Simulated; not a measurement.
**Single-point calculation of SnS₂ (part 3 of 3)**

SnS₂ (slab, 21 atoms in the cell); DFT PBEsol, scalar-relativistic, plane waves, PAW, no spin polarisation; cutoff 420 eV, 5×4×1 k-mesh, Gaussian smearing of 0.05 eV. The structure derives from an entry of the Crystallography Open Database. It belongs to a series of runs on one base structure; here: (1 1 1) slab cut from the bulk.

Geometry of the input (Å; fractional positions):
```
6.3243  0.0000  0.0000
-3.1621  6.3280  0.0000
0.0000  0.0000  26.8110
S  0.4448  0.2230  0.2797
S  0.0136  0.6938  0.3132
Sn 0.4584  0.9168  0.3291
S  0.9032  0.1398  0.3449
S  0.4719  0.6105  0.3784
Sn 0.9168  0.8335  0.3943
S  0.3616  0.0565  0.4101
S  0.9303  0.5273  0.4436
Sn 0.3751  0.7503  0.4595
S  0.8200  0.9733  0.4753
S  0.3887  0.4441  0.5088
Sn 0.8335  0.6671  0.5247
S  0.2784  0.8901  0.5405
S  0.8471  0.3608  0.5740
Sn 0.2919  0.5838  0.5899
S  0.7367  0.8068  0.6057
S  0.3055  0.2776  0.6392
Sn 0.7503  0.5006  0.6551
S  0.1951  0.7236  0.6709
S  0.7638  0.1944  0.7044
Sn 0.2087  0.4174  0.7203
```

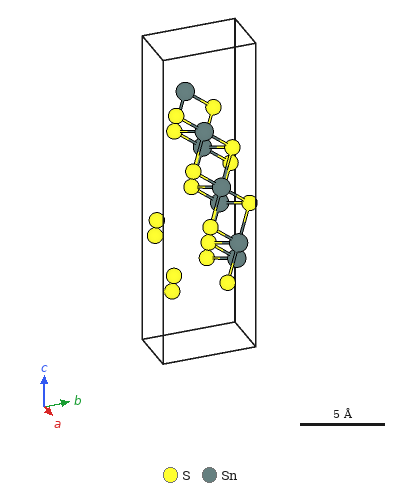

*The input geometry (ball-and-stick view of the cell of the calculation, with the vacuum cut short, seen slightly off an axis).*

## Log, continued
```
  k-point 1: bands = ["-21.8165", "-21.7415", "-21.7332", "-21.7115", "-21.6939", "-21.6847", "-21.6450", "-21.6212", "-21.6128", "-21.6055", "-21.5942", "-21.5899", "-21.5426", "-21.5313", "-21.5196", "-21.5141", "-21.5057", "-21.4545", "-21.4515", "-21.4408", "-21.4367", "-21.3630", "-21.3525", "-21.3396", "-21.3285", "-21.3219", "-21.2704", "-21.2637", "-21.2468", "-21.2371", "-20.7704", "-20.7401", "-20.6775", "-20.6678", "-20.6226", "-14.2795", "-13.7484", "-13.0284", "-12.5548", "-12.4672", "-12.3260", "-12.2278", "-12.0762", "-11.9759", "-11.9348", "-11.6279", "-11.4917", "-11.4002", "-11.0273", "-7.8135", "-7.6895", "-7.4196", "-6.9360", "-6.3510", "-5.9579", "-5.7731", "-5.1811", "-4.7237", "-4.5110", "-4.3714", "-4.3272", "-4.1349", "-3.7787", "-3.6565", "-3.6063", "-3.4433", "-3.3157", "-2.9612", "-2.9138", "-2.7031", "-2.4917", "-2.2862", "-2.1596", "-2.0556", "-1.8426", "-1.7477", "-1.7376", "-1.5950", "-1.5436", "-1.4024", "-1.3433", "-1.2494", "-1.2174", "-1.1989", "-1.1163", "-1.0732", "-0.9500", "-0.8508", "-0.5611", "-0.4554", "-0.3913", "-0.2833", "0.5460", "1.0968", "1.4343", "1.7328", "1.9770", "2.1446", "2.6982", "3.1187", "3.5886", "3.6955", "3.9574", "4.2998", "4.4847", "4.5805", "4.7321", "4.8655", "4.9526", "5.0228", "5.2677", "5.3193"]
  k-point 2: bands = ["-21.8164", "-21.7415", "-21.7332", "-21.7115", "-21.6939", "-21.6847", "-21.6450", "-21.6212", "-21.6128", "-21.6055", "-21.5942", "-21.5899", "-21.5426", "-21.5313", "-21.5196", "-21.5141", "-21.5057", "-21.4545", "-21.4515", "-21.4407", "-21.4367", "-21.3630", "-21.3525", "-21.3396", "-21.3285", "-21.3219", "-21.2704", "-21.2637", "-21.2468", "-21.2371", "-20.7704", "-20.7401", "-20.6775", "-20.6678", "-20.6226", "-14.2194", "-13.7019", "-13.0077", "-12.6653", "-12.4894", "-12.3411", "-12.2875", "-12.1007", "-11.9737", "-11.9481", "-11.5918", "-11.5411", "-11.4125", "-11.0379", "-7.8041", "-7.6898", "-7.4070", "-6.9295", "-6.3063", "-5.7377", "-5.4420", "-5.0079", "-4.6060", "-4.4654", "-4.3972", "-4.1839", "-4.1312", "-3.7138", "-3.5894", "-3.5537", "-3.4149", "-3.3298", "-3.1053", "-2.9047", "-2.7071", "-2.4640", "-2.4322", "-2.3317", "-2.0004", "-1.9615", "-1.8598", "-1.8494", "-1.7297", "-1.6442", "-1.6062", "-1.5390", "-1.4551", "-1.4010", "-1.3257", "-1.1495", "-1.0974", "-0.9917", "-0.8689", "-0.6786", "-0.5183", "-0.3930", "-0.2939", "0.6148", "1.1823", "1.4673", "1.7068", "1.9670", "2.1892", "2.6023", "3.1325", "3.5567", "3.8121", "3.9676", "4.3349", "4.5175", "4.5964", "4.8009", "4.8822", "5.0670", "5.2934", "5.3521", "5.3837"]
  k-point 10: bands = ["-21.8200", "-21.7490", "-21.7287", "-21.7108", "-21.7008", "-21.6810", "-21.6477", "-21.6183", "-21.6154", "-21.6066", "-21.5942", "-21.5877", "-21.5401", "-21.5295", "-21.5205", "-21.5147", "-21.5044", "-21.4541", "-21.4496", "-21.4441", "-21.4360", "-21.3621", "-21.3495", "-21.3417", "-21.3369", "-21.3091", "-21.2722", "-21.2639", "-21.2445", "-21.2353", "-20.7698", "-20.7402", "-20.6775", "-20.6675", "-20.6226", "-13.9013", "-13.4064", "-13.3106", "-12.9013", "-12.8061", "-12.2932", "-12.2237", "-12.1246", "-12.0397", "-11.9325", "-11.6862", "-11.6011", "-11.4555", "-11.0117", "-7.4990", "-7.4115", "-6.9201", "-6.7489", "-6.5012", "-6.2015", "-6.0948", "-5.0588", "-4.9940", "-4.4856", "-4.2761", "-4.1129", "-3.7925", "-3.5951", "-3.4512", "-3.3605", "-3.2320", "-3.1321", "-2.9943", "-2.9115", "-2.7600", "-2.6633", "-2.4965", "-2.4310", "-2.1578", "-1.9821", "-1.9107", "-1.7009", "-1.5628", "-1.5325", "-1.4955", "-1.3467", "-1.2585", "-1.2035", "-1.1437", "-1.0554", "-0.9476", "-0.8628", "-0.8131", "-0.6109", "-0.5332", "-0.3723", "-0.2392", "0.6111", "1.0224", "1.2356", "1.3844", "1.7419", "2.0450", "2.6971", "3.2936", "3.5981", "3.6677", "4.0008", "4.1727", "4.3496", "4.5314", "4.6614", "4.7944", "4.9800", "5.1586", "5.2326", "5.3269"]
```

## Summary

- outcome: converged
- electrons treated: 182
- free energy: −54040.1090 eV
- vacuum level above the Fermi level, top face: 5.49 eV
- vacuum level above the Fermi level, bottom face: 6.47 eV
- Fermi energy: −0.338 eV
- gap on the k-point mesh: 0.006 eV
- work function (upper face): 5.49 eV
- largest force (length of the vector): 1.793 eV/Å
- hardware: 2 threads of Intel Xeon @ 2.50GHz (Skylake/Cascade Lake), 189 GiB of memory available, shared host
- wall time: 5.6 min (CPU time 11 min)
- peak memory: 2.1 GiB

## Notes

Warnings of the run: the exchange-correlation potential is rough where the density is thin.
